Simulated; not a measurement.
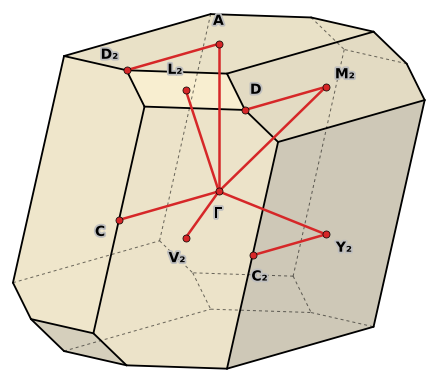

Crystal: Ta₂O₅, the geometry relaxed (final pressure about 1 GPa) with DFT, PAW plane waves, r2scan. The figure shows the first Brillouin zone with its special points and a band path. Symmetry computed with spglib at a tolerance of 0.002 Å; standard conventional cell.

Labels and path follow the convention of Hinuma et al. (2017), as computed by seekpath.

Name the Bravais lattice of the crystal.

A base-centred monoclinic lattice (mC; extended symbol mC1). The zone is a truncated octahedron in its combinatorial type: 14 faces (6 with 4 edges, 8 with 6 edges), 36 edges, 24 vertices.

Write the standard path through the labelled points.

Γ–C | C₂–Y₂–Γ–M₂–D | D₂–A–Γ | L₂–Γ–V₂

Run time: the run behind this (14 atoms in its input) took 4.6 min of wall time on 2 threads of Arm Neoverse V1. The host was shared, so the time is rough. The program was a development build.
